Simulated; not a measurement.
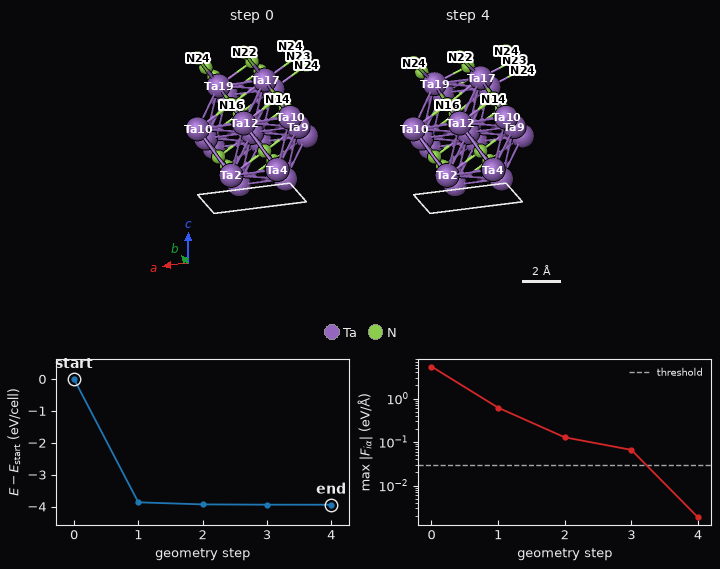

First and last geometry of a constrained relaxation of a slab of composition TaN (cut from the Fm-3m phase), with the history of the run. Style: ball-and-stick. Shown: the cell of the calculation, outlined in the plane, without the vacuum (origin shifted), from a free direction.

Case: clean slab, lower planes held. The slab is the (1 1 1) face of TaN. 12 atoms are held fixed.

The calculation used DFT PBE, scalar-relativistic, plane waves, PAW. Settings: plane-wave cutoff 420 eV; k-point mesh 4 × 4 × 1; occupations gaussian; smearing width 0.1 eV; no spin polarisation; dipole correction; atoms relaxed in a fixed cell; force threshold 0.03 eV/Å; at most 70 steps.

Question: What do the curves and the structures tell?

Answer: It converged. After 4 geometry steps the energy has fallen by 3.941 eV per cell of the calculation. The largest force component left free by the constraints goes from 5.4 to 0.0019 eV/Å. The largest moves, 0.25 Å, are those of N atoms. By element the largest moves are N 0.25 Å, Ta 0.12 Å. The lattice vectors keep their values. Some distances before and after: N–Ta 2.209 → 2.018 Å, Ta–Ta 3.123 → 3.223 Å, N–Ta 2.209 → 2.286 Å, N–Ta 2.209 → 2.204 Å. Bond angles that change, for instance: Ta–N–Ta 90.0° → 101.4°, Ta–N–Ta 90.0° → 86.2°, Ta–N–Ta 180.0° → 177.2°. Cost: 68 s on 4 threads of Arm Neoverse V1, with other jobs on the host, peak memory 1.7 GiB.
